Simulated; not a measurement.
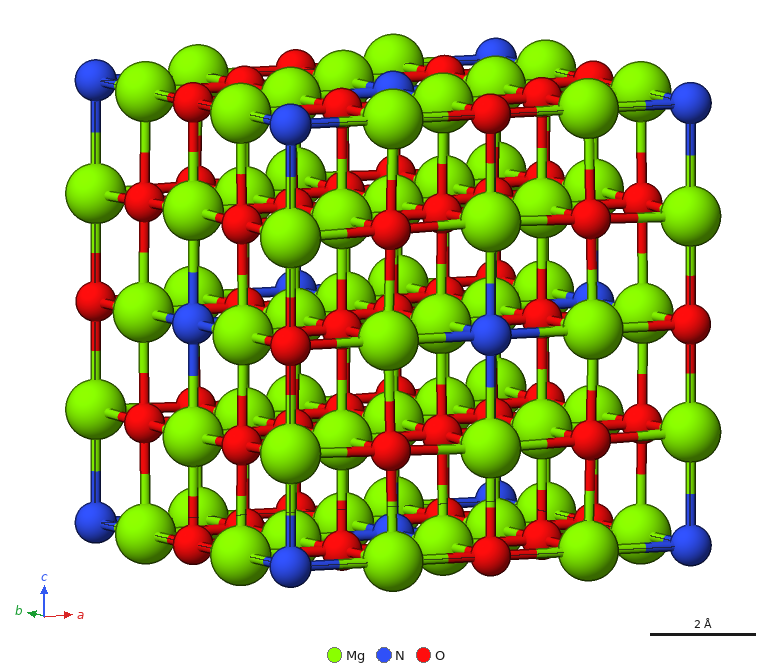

Crystal structure, ball-and-stick style, seen from a general direction. One conventional unit cell is outlined, and atoms on its boundary appear in each equivalent place.

What can be read from this drawing?

- The stoichiometry is Mg$_{8}$NO$_{7}$.
- The symmetry is that of Fm-3m (No. 225), on a face-centred cubic lattice.
- Atoms per cell: 64 (32 Mg, 4 N, 28 O).
- The neighbours of N are six Mg in an octahedral arrangement at about 2.2 Å. The coordination shell of O holds six Mg in an octahedral arrangement at about 2.1 Å. Mg takes two kinds of site: 24e with five O and one N in an octahedral arrangement (about 2.1 Å to O, 2.2 Å to N); 8c with six O in an octahedral arrangement at about 2.1 Å.
- The bonds build a three-dimensional framework.

The structure was taken from a structure listed in the Materials Project, repeated into a supercell with a point defect put in. The atoms were relaxed in a fixed cell with DFT PBE, scalar-relativistic, plane waves, PAW.

Run time: the PBE relaxation behind this (16 atoms in its input) took 8 s of wall time on 4 threads of Intel Xeon at 2.7 GHz, with a peak memory of 0.64 GiB. The host was shared, and the program was a development build.
